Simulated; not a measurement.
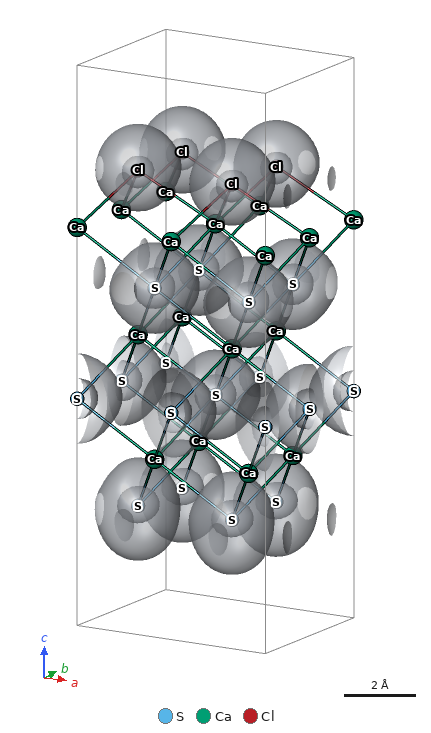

Figure. Ca₃S₃Cl (slab). Isosurface of the ELF at 0.75 (grey), seen slightly off an axis. Only the valence region is drawn (cores and ρ < 0.01 e/Å³ removed). Sticks mark near contacts.

Spin-polarised.

Theory: DFT PBEsol, scalar-relativistic, plane waves, PAW.

Question: Where are the electrons localised?

Answer: The surface consists of one region wrapped around Cl (its valence shell) and three regions wrapped around S (the valence shell of each), counted in one cell of 7 atoms. Counts are for one cell; the picture repeats the cell along the surface.

Values along the shortest contacts:
Ca–Cl (2.70 Å): the ELF peaks at about 0.85 in the valence shell of Cl, 0.8 Å from its nucleus, and is about 0.25 at the midpoint; no localised pair shows between them. Ca–S (2.81 Å): the ELF peaks at about 0.85 in the valence shell of S, 0.9 Å from its nucleus, and is about 0.30 at the midpoint; no localised pair shows between them.

The PBEsol relaxation behind this (7 atoms in its input) took 11 min of wall time on one thread of Intel Xeon Platinum 8488C (Sapphire Rapids), with a peak memory of 0.92 GiB. The host was shared, so the time is rough. The program was a development build.
